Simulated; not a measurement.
## AlNi: geometry relaxation (part 1 of 3)

- system: AlNi (interface cell, 12 atoms in the cell)
- method: DFT PBE, scalar-relativistic, plane waves, PAW, no spin polarisation

The structure derives from an entry of the Crystallography Open Database. It belongs to a series of runs on one base structure; here: antiphase boundary on (0 0 1), species swapped. Figures and captions count atoms from 1; the log counts them from 0 in places.

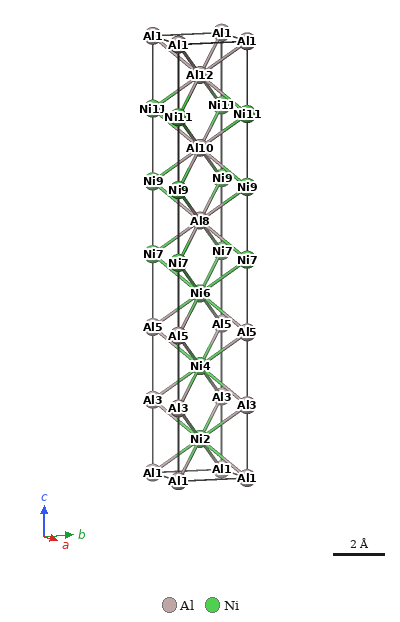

**Figure 1.** The starting structure (ball-and-stick view of the cell of the calculation, seen slightly off an axis; atoms are numbered from 1 in the order of the input). Near neighbours in the crystal (not all of them lie inside the picture): Al has 4 Al at 2.51 Å and 4 Ni at 2.51 Å; Ni has 8 Al at 2.51 Å; Al has 8 Ni at 2.51 Å; Ni has 4 Al at 2.51 Å and 4 Ni at 2.51 Å.

Input
```yaml
crystal:
  lattice:
    - [2.8930835341, 0.0, 0.0]
    - [0.0, 2.8930835341, 0.0]
    - [0.0, 0.0, 17.3585012043]
  atoms:
    - { symbol: Al, position: [0.0, 0.0, 0.0] }
    - { symbol: Ni, position: [0.5, 0.5, 0.0833333333] }
    - { symbol: Al, position: [0.0, 0.0, 0.1666666667] }
    - { symbol: Ni, position: [0.5, 0.5, 0.25] }
    - { symbol: Al, position: [0.0, 0.0, 0.3333333333] }
    - { symbol: Ni, position: [0.5, 0.5, 0.4166666667] }
    - { symbol: Ni, position: [0.0, 0.0, 0.5] }
    - { symbol: Al, position: [0.5, 0.5, 0.5833333333] }
    - { symbol: Ni, position: [0.0, 0.0, 0.6666666667] }
    - { symbol: Al, position: [0.5, 0.5, 0.75] }
    - { symbol: Ni, position: [0.0, 0.0, 0.8333333333] }
    - { symbol: Al, position: [0.5, 0.5, 0.9166666667] }
basis:
  ecutwfc: 420
kpoints:
  mp_grid: { grid: [12, 12, 2] }
hamiltonian:
  xc: pbe
scf:
  occupations: { method: gaussian, width: 0.1 }
output:
  forces: true
  stress: true
  eigenvalues: true
  populations: true
  write_density: true
  write_potential: true
  elf: true
  volumetric_format: npy
relax:
  adjacent_minimum: "off"
  f_tol: 0.02
  max_steps: 45
  cell: { fix: [a, b, alpha, beta, gamma], stress_tol: 0.1 }
```

Run on 4 threads of Intel Xeon (Granite Rapids), 192 GiB of memory available, shared host.

Command:
```bash
dft run input.yaml --threads 4 --pin off --max-ram 12288MiB --backend cpu --events-out ev --progress --plain --runs-dir out
```

Output
```
Engine: dft, x86_64-unknown-linux-gnu
Pseudopotentials: kind: paw
Pseudopotential: Al, paw, valence charge 3, recommended cutoff 420 eV (normal), Al.paw
Pseudopotential: Ni, paw, valence charge 18, recommended cutoff 420 eV (normal), Ni.paw
Functional definition: PBE
  parameter kappa = 0.804
  parameter beta = 0.06672455060314922
  exchange = pbe_x(kappa = kappa, mu = beta*pi^2/3)
  correlation = pbe_c(beta = beta)
Crystal: 12 atoms, lattice volume = 145.289 Å³
Basis set: ecut = 420 eV, 2823 PW (Γ), exchange–correlation on 40×40×240 points (8 copies of the dense FFT grid, shifted against one another)
Bands: 76, of which v1, the nominal top of the filled ones, is band 63 counted from 1 (62 counted from 0)
Symmetry: 16 space group operations
Space group: P4/nmm (ITA 129), of the structure as read, at distance tolerance 5.3e-5 Å
k-points: 56 of 288
Non-local potential: Al, projectors of the file, l = 0: 2, l = 1: 2, l = 2: 1
Non-local potential: Ni, projectors of the file, l = 0: 3, l = 1: 2, l = 2: 3, l = 3: 1
PAW form: soft (Blöchl's): semilocal exchange-correlation on the pseudo side does not see the compensation charge
PAW one-centre angular grid: Al, 110 points (default); XC on 64 Gauss nodes
PAW one-centre angular grid: Ni, 590 points (default); XC on 64 Gauss nodes
Initial density: superposition of atomic densities (neutral atoms: chi_scale 0, normalization atom), corrected by the library's trained network
Initial wavefunctions: pseudopotential atomic-orbital guess
Functional: x = pbe(κ = 0.804, μ = 0.2195149727645171), c = pbe(β = 0.06672455060314922)
SCF iter   1: F=—  HF=-38269.299485 eV  |F-HF|=—  |Δ(HF+E_count)|=         —  Δρ=7.68e-3  dr2=2.90e-1  ethr=1.77e-3  ⟨swp⟩=7.2  Hψ=17682  notcnv=0  defer=59
preconditioner: auto → Kerker (q_TF=auto, 2.664 Å⁻¹)  [metal: Δε(μ)=0.007 eV  Ē_g=6.387 eV  σ=0.100 eV  W_gap=0.04  n_scr=50 (ndim 8)  ℏωp=27.2 eV  f_vac=0.000  D(μ)=5.79/eV (n_scr^D=50)]
SCF iter   2: F=—  HF=-38269.294048 eV  |F-HF|=—  |Δ(HF+E_count)|=   5.44e-3  Δρ=3.15e-3  dr2=8.76e-2  ethr=2.30e-4  ⟨swp⟩=1.0  Hψ=4931  notcnv=0  defer=75
SCF iter   3: F=—  HF=-38269.291984 eV  |F-HF|=—  |Δ(HF+E_count)|=   2.06e-3  Δρ=1.26e-3  dr2=1.60e-2  ethr=6.95e-5  ⟨swp⟩=1.0  Hψ=3936  notcnv=0  defer=75
SCF iter   4: F=—  HF=-38269.291559 eV  |F-HF|=—  |Δ(HF+E_count)|=   4.25e-4  Δρ=2.82e-4  dr2=3.06e-3  ethr=1.27e-5  ⟨swp⟩=1.1  Hψ=3950  notcnv=0  defer=75
SCF iter   5: F=—  HF=-38269.291465 eV  |F-HF|=—  |Δ(HF+E_count)|=   9.34e-5  Δρ=2.25e-4  dr2=3.02e-4  ethr=2.43e-6  ⟨swp⟩=1.3  Hψ=3993  notcnv=0  defer=75
SCF iter   6: F=—  HF=-38269.291444 eV  |F-HF|=—  |Δ(HF+E_count)|=   2.18e-5  Δρ=8.78e-5  dr2=5.24e-5  ethr=2.40e-7  ⟨swp⟩=1.8  Hψ=4264  notcnv=0  defer=75
SCF iter   7: F=—  HF=-38269.291696 eV  |F-HF|=—  |Δ(HF+E_count)|=   2.53e-4  Δρ=2.99e-5  dr2=3.32e-6  ethr=4.16e-8  ⟨swp⟩=1.3  Hψ=3980  notcnv=0  defer=75
SCF iter   8: F=—  HF=-38269.291696 eV  |F-HF|=—  |Δ(HF+E_count)|=   3.81e-7  Δρ=1.01e-5  dr2=3.24e-7  ethr=2.63e-9  ⟨swp⟩=2.1  Hψ=5754  notcnv=0  defer=75
SCF iter   9: F=-38269.291696 eV  HF=-38269.291696 eV  |F-HF|=2.24e-8  |Δ(HF+E_count)|=   2.00e-8  Δρ=4.17e-6  dr2=2.37e-8  ethr=7.94e-11  ⟨swp⟩=13.0  Hψ=29459  notcnv=0
SCF 1 converged in 9 iterations: F = -38269.291696 eV  dr2 = 2.37e-8
  greatest PAW one-centre occupation: 1.001 electrons in one spin orbital (limit 2), on the Ni atom at site 10 (counted from 0), in its partial waves of l = 1
relax step   1: F+E_penalty+E_count = -38269.29169577 eV  Δ(F+E_penalty+E_count) = +0.000e0 eV  max|allowed force component| = 2.309e0 eV/Å  Δτ_max = 0.0000 Å  P = +2.516 GPa  Ω = 145.289 Å³  fix = [a, b, alpha, beta, gamma]  reactions: a +3.412, b +3.412 GPa  (9 SCF iters, dr2 threshold 1.00e-7 eV, accepted)
Crystal: 12 atoms, lattice volume = 145.576 Å³
Initial density: handed on by an earlier stage of this run
Initial wavefunctions: those handed on with the density
iter 1 solved again at ethr=1.85e-3 eV; its pass at ethr=3.10e-3 eV (dr2=2.33e0 eV) is discarded
SCF iter   1: F=—  HF=-38269.705643 eV  |F-HF|=—  |Δ(HF+E_count)|=         —  Δρ=1.12e-2  dr2=2.18e0  ethr=1.85e-3  ⟨swp⟩=1.6  Hψ=17457  notcnv=0
preconditioner: auto → Kerker (q_TF=auto, 2.663 Å⁻¹)  [metal: Δε(μ)=0.015 eV  Ē_g=6.460 eV  σ=0.100 eV  W_gap=0.08  n_scr=50 (ndim 8)  ℏωp=27.2 eV  f_vac=0.000  D(μ)=5.41/eV (n_scr^D=42)]
SCF iter   2: F=—  HF=-38269.666170 eV  |F-HF|=—  |Δ(HF+E_count)|=   3.95e-2  Δρ=5.43e-3  dr2=9.40e-1  ethr=1.73e-3  ⟨swp⟩=1.0  Hψ=4257  notcnv=0
SCF iter   3: F=—  HF=-38269.637660 eV  |F-HF|=—  |Δ(HF+E_count)|=   2.85e-2  Δρ=1.60e-3  dr2=2.66e-2  ethr=7.46e-4  ⟨swp⟩=2.1  Hψ=4766  notcnv=0
SCF iter   4: F=—  HF=-38269.636849 eV  |F-HF|=—  |Δ(HF+E_count)|=   8.12e-4  Δρ=9.73e-4  dr2=1.29e-3  ethr=2.11e-5  ⟨swp⟩=1.1  Hψ=4632  notcnv=0  defer=5
SCF iter   5: F=—  HF=-38269.636659 eV  |F-HF|=—  |Δ(HF+E_count)|=   1.90e-4  Δρ=3.58e-4  dr2=6.26e-4  ethr=1.03e-6  ⟨swp⟩=2.0  Hψ=5591  notcnv=0  defer=5
SCF iter   6: F=—  HF=-38269.636739 eV  |F-HF|=—  |Δ(HF+E_count)|=   8.08e-5  Δρ=1.73e-4  dr2=1.71e-4  ethr=4.97e-7  ⟨swp⟩=1.1  Hψ=4102  notcnv=0  defer=5
SCF iter   7: F=—  HF=-38269.636734 eV  |F-HF|=—  |Δ(HF+E_count)|=   5.02e-6  Δρ=1.21e-4  dr2=2.24e-5  ethr=1.36e-7  ⟨swp⟩=1.0  Hψ=4097  notcnv=0  defer=5
SCF iter   8: F=-38269.636732 eV  HF=-38269.636732 eV  |F-HF|=3.37e-7  |Δ(HF+E_count)|=   1.99e-6  Δρ=8.60e-6  dr2=3.87e-7  ethr=9.52e-10  ⟨swp⟩=11.1  Hψ=34082  notcnv=0
SCF 2 converged in 8 iterations: F = -38269.636732 eV  dr2 = 3.87e-7
relax step   2: F+E_penalty+E_count = -38269.63673199 eV  Δ(F+E_penalty+E_count) = -3.450e-1 eV  max|allowed force component| = 1.136e0 eV/Å  Δτ_max = 0.0930 Å  P = +1.964 GPa  Ω = 145.576 Å³  energy of the carried Pulay correction = -1.135e-4 eV  fix = [a, b, alpha, beta, gamma]  reactions: a +2.497, b +2.497 GPa  (8 SCF iters, dr2 threshold 1.20e-6 eV, accepted)
Crystal: 12 atoms, lattice volume = 148.123 Å³
Basis set: ecut = 420 eV, 2879 PW (Γ), exchange–correlation on 40×40×240 points (8 copies of the dense FFT grid, shifted against one another)
iter 1 solved again at ethr=2.46e-3 eV; its pass at ethr=3.10e-3 eV (dr2=3.10e0 eV) is discarded
SCF iter   1: F=—  HF=-38269.937954 eV  |F-HF|=—  |Δ(HF+E_count)|=         —  Δρ=1.31e-2  dr2=3.08e0  ethr=2.46e-3  ⟨swp⟩=1.7  Hψ=21752  notcnv=0
preconditioner: auto → Kerker (q_TF=auto, 2.656 Å⁻¹)  [metal: Δε(μ)=0.029 eV  Ē_g=6.415 eV  σ=0.100 eV  W_gap=0.16  n_scr=50 (ndim 8)  ℏωp=26.9 eV  f_vac=0.000  D(μ)=4.48/eV (n_scr^D=32)]
SCF iter   2: F=—  HF=-38269.857033 eV  |F-HF|=—  |Δ(HF+E_count)|=   8.09e-2  Δρ=6.92e-3  dr2=1.68e0  ethr=2.44e-3  ⟨swp⟩=1.2  Hψ=4270  notcnv=0
SCF iter   3: F=—  HF=-38269.788274 eV  |F-HF|=—  |Δ(HF+E_count)|=   6.88e-2  Δρ=3.27e-3  dr2=8.10e-2  ethr=1.34e-3  ⟨swp⟩=2.5  Hψ=4991  notcnv=0
SCF iter   4: F=—  HF=-38269.785092 eV  |F-HF|=—  |Δ(HF+E_count)|=   3.18e-3  Δρ=1.85e-3  dr2=8.32e-3  ethr=6.43e-5  ⟨swp⟩=1.1  Hψ=4580  notcnv=0  defer=3
SCF iter   5: F=—  HF=-38269.784248 eV  |F-HF|=—  |Δ(HF+E_count)|=   8.44e-4  Δρ=4.18e-4  dr2=1.91e-3  ethr=6.61e-6  ⟨swp⟩=2.2  Hψ=5698  notcnv=0  defer=4
SCF iter   6: F=—  HF=-38269.784159 eV  |F-HF|=—  |Δ(HF+E_count)|=   8.90e-5  Δρ=2.51e-4  dr2=1.72e-4  ethr=1.52e-6  ⟨swp⟩=1.0  Hψ=4128  notcnv=0  defer=4
SCF iter   7: F=—  HF=-38269.784334 eV  |F-HF|=—  |Δ(HF+E_count)|=   1.75e-4  Δρ=1.80e-4  dr2=4.06e-5  ethr=1.37e-7  ⟨swp⟩=2.0  Hψ=6119  notcnv=0  defer=4
SCF iter   8: F=—  HF=-38269.784331 eV  |F-HF|=—  |Δ(HF+E_count)|=   3.53e-6  Δρ=2.11e-5  dr2=2.08e-6  ethr=3.22e-8  ⟨swp⟩=2.3  Hψ=6147  notcnv=0  defer=4
SCF iter   9: F=-38269.784330 eV  HF=-38269.784330 eV  |F-HF|=6.08e-7  |Δ(HF+E_count)|=   1.86e-7  Δρ=1.38e-5  dr2=5.97e-7  ethr=9.52e-10  ⟨swp⟩=12.4  Hψ=34567  notcnv=0
SCF 3 converged in 9 iterations: F = -38269.784330 eV  dr2 = 5.97e-7
  Residual-converged pass: ⟨swp⟩=1.0  Hψ=4480  notcnv=0  max |occ|·‖R‖ = 7.0e-9 eV (tolerance 1.0e-8 eV)  dr2=5.97e-7  dr2_onsite=6.15e-8  max |Δocc| = 4.7e-11
relax step   3: F+E_penalty+E_count = -38269.78432977 eV  Δ(F+E_penalty+E_count) = -1.476e-1 eV  max|allowed force component| = 3.914e-1 eV/Å  Δτ_max = 0.1176 Å  P = -0.155 GPa  Ω = 148.123 Å³  energy of the carried Pulay correction = -1.114e-3 eV  fix = [a, b, alpha, beta, gamma]  reactions: a +0.140, b +0.140 GPa  (9 SCF iters, dr2 threshold 1.20e-6 eV, accepted)
Crystal: 12 atoms, lattice volume = 146.596 Å³
Basis set: ecut = 420 eV, 2847 PW (Γ), exchange–correlation on 40×40×240 points (8 copies of the dense FFT grid, shifted against one another)
iter 1 solved again at ethr=2.11e-3 eV; its pass at ethr=3.10e-3 eV (dr2=2.65e0 eV) is discarded
SCF iter   1: F=—  HF=-38269.884839 eV  |F-HF|=—  |Δ(HF+E_count)|=         —  Δρ=1.80e-2  dr2=2.65e0  ethr=2.11e-3  ⟨swp⟩=1.7  Hψ=19645  notcnv=0
preconditioner: auto → Kerker (q_TF=auto, 2.660 Å⁻¹)  [metal: Δε(μ)=0.038 eV  Ē_g=6.482 eV  σ=0.100 eV  W_gap=0.21  n_scr=50 (ndim 8)  ℏωp=27.1 eV  f_vac=0.000  D(μ)=4.12/eV (n_scr^D=24)]
SCF iter   2: F=—  HF=-38269.834150 eV  |F-HF|=—  |Δ(HF+E_count)|=   5.07e-2  Δρ=7.13e-3  dr2=9.59e-1  ethr=2.11e-3  ⟨swp⟩=1.8  Hψ=4463  notcnv=0
SCF iter   3: F=—  HF=-38269.803145 eV  |F-HF|=—  |Δ(HF+E_count)|=   3.10e-2  Δρ=3.15e-3  dr2=1.28e-1  ethr=7.61e-4  ⟨swp⟩=2.1  Hψ=4804  notcnv=0
SCF iter   4: F=—  HF=-38269.800418 eV  |F-HF|=—  |Δ(HF+E_count)|=   2.73e-3  Δρ=1.49e-3  dr2=4.01e-3  ethr=1.01e-4  ⟨swp⟩=1.0  Hψ=4808  notcnv=0  defer=1
SCF iter   5: F=—  HF=-38269.800013 eV  |F-HF|=—  |Δ(HF+E_count)|=   4.05e-4  Δρ=7.25e-4  dr2=2.15e-3  ethr=3.18e-6  ⟨swp⟩=2.1  Hψ=5640  notcnv=0  defer=1
SCF iter   6: F=—  HF=-38269.799974 eV  |F-HF|=—  |Δ(HF+E_count)|=   3.89e-5  Δρ=2.33e-4  dr2=3.25e-4  ethr=1.71e-6  ⟨swp⟩=1.0  Hψ=3944  notcnv=0  defer=1
SCF iter   7: F=—  HF=-38269.800067 eV  |F-HF|=—  |Δ(HF+E_count)|=   9.26e-5  Δρ=1.80e-4  dr2=5.20e-5  ethr=2.58e-7  ⟨swp⟩=1.2  Hψ=4192  notcnv=0  defer=1
SCF iter   8: F=—  HF=-38269.800062 eV  |F-HF|=—  |Δ(HF+E_count)|=   4.73e-6  Δρ=1.77e-5  dr2=2.31e-6  ethr=4.13e-8  ⟨swp⟩=2.2  Hψ=6066  notcnv=0  defer=1
SCF iter   9: F=-38269.800062 eV  HF=-38269.800062 eV  |F-HF|=8.07e-8  |Δ(HF+E_count)|=   2.52e-7  Δρ=7.84e-6  dr2=8.77e-8  ethr=9.52e-10  ⟨swp⟩=12.9  Hψ=33178  notcnv=0
SCF 4 converged in 9 iterations: F = -38269.800062 eV  dr2 = 8.77e-8
  Residual-converged pass: ⟨swp⟩=1.0  Hψ=4481  notcnv=0  max |occ|·‖R‖ = 7.0e-9 eV (tolerance 1.0e-8 eV)  dr2=8.77e-8  dr2_onsite=2.52e-8  max |Δocc| = 4.7e-11
  greatest PAW one-centre occupation: 1.001 electrons in one spin orbital (limit 2), on the Ni atom at site 6 (counted from 0), in its partial waves of l = 1
relax step   4: F+E_penalty+E_count = -38269.80006157 eV  Δ(F+E_penalty+E_count) = -1.573e-2 eV  max|allowed force component| = 3.364e-1 eV/Å  Δτ_max = 0.1077 Å  P = +1.911 GPa  Ω = 146.596 Å³  energy of the carried Pulay correction = -5.164e-4 eV  fix = [a, b, alpha, beta, gamma]  reactions: a +2.080, b +2.080 GPa  (9 SCF iters, dr2 threshold 1.20e-6 eV, accepted)
Crystal: 12 atoms, lattice volume = 147.798 Å³
iter 1 solved again at ethr=5.60e-4 eV; its pass at ethr=3.10e-3 eV (dr2=7.05e-1 eV) is discarded
```
